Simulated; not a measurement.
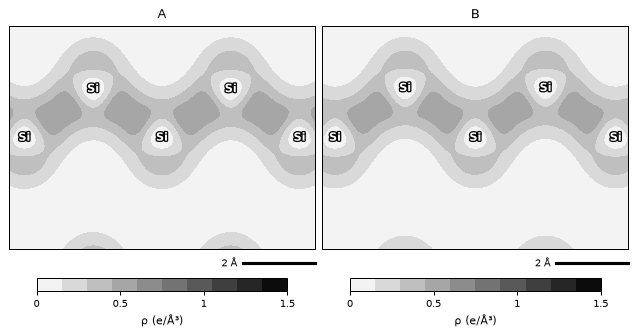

Si. The valence electron density of two cells that differ in size, on the (011̄) plane of each (indices in the axes of the calculation cell), at one length scale and on one colour scale; one has 19.8 and the other 21.0 Å³ an atom.

All numbers below come from an electronic-structure code, Kohn-Sham DFT of a periodic cell, PBE with D4, built-in PAW.

Core electrons are frozen (PAW), and the valence fields are smoothed inside the atomic spheres.

The larger cell:

```
Si
1.0
     0.00000    2.75767    2.75767
     2.75767    0.00000    2.75767
     2.75767    2.75767    0.00000
Si
2
Direct
  0.50000 0.50000 0.50000
  0.75000 0.75000 0.75000
```

The smaller cell: a = 3.823 Å, b = 3.823 Å, c = 3.823 Å, α = 60.00°, β = 60.00°, γ = 60.00°.

> Which is the denser cell? Describe the effect of the change.

Panel A is the smaller cell, by 6 % in volume. From the larger cell to the smaller, the shortest Si–Si contact goes from 2.39 to 2.34 Å, and the density at its midpoint from 0.55 to 0.58 e/Å³; the pressure goes from −4.4 to 0.7 GPa; the Kohn–Sham gap goes from 0.69 eV to 0.59 eV.

Of two timed runs behind this (PBE+D4 single point; inputs of 2 atoms), the shorter needed 1.8 s of wall time and the longer 1.9 s, on 2 threads of Intel Xeon at 2.7 GHz. The hosts were shared with other jobs. The program was a development build.
